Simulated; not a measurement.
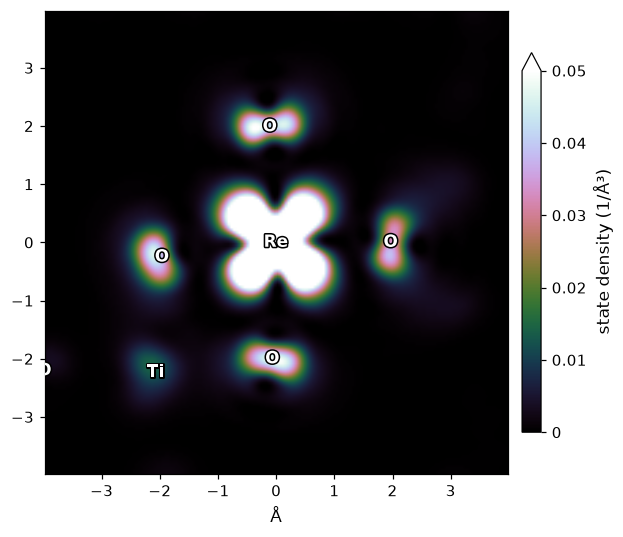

Re on a titanium site in TiO2 (54-site supercell, relaxed). Density of the Kohn–Sham states between −0.56 and −0.20 eV from the Fermi level (set midway between the highest filled and lowest empty level), scaled to one electron: a map on a plane through the defect site (centre) and two of its neighbours; periodic copies of the defect may show near the edges.

Host space group P1; k mesh 2×1×2, Gaussian smearing of 0.05 eV; spin-polarised. The host cell comes from a database of computed structures, not from a measurement. Periodic copies of the defect are only 7.2 Å apart, so its states may overlap. The defect started at one place with small seeded moments; other sites and spin states weren't tried.

Method: DFT PBE, scalar-relativistic, plane waves, PAW.

In a PAW calculation such maps are meaningful between the atoms, not at the nuclei.

Q: Describe this state.

A: The summed density of these states is localised: about 85 % of it stands above the even share that like atoms far from the site hold, and about 75 % lies on the seven atoms within 2.1 Å of the site, out of 54. The largest shares are on the Re atom at the site (45 %) and four O atoms 2.0 Å from the site (20 % together).
Shares are sums over atomic cells sized by the Bader volumes.
Projected on a minimal set of atomic orbitals, a measure other than the cells, its character is Re 5d (50 %), O 2p (25 %) and Ti 3d (20 %).
The window holds 3 spin-orbitals, filled, all of one spin.
The perfect supercell's gap on this k mesh is 2.3 eV (semilocal functionals narrow gaps, and a coarse mesh can miss the band edges).

Timing: 4 timed runs behind this (inputs of 54 atoms) took 5.9 s to 2.3 min of wall time each, on 8 threads of Arm Neoverse V2. Launch command: `dft run input.yaml --threads 8 --pin off --max-ram 16384MiB --backend cpu --events-out ev --progress --plain --runs-dir out`. The machines were shared, and the program was a development build.
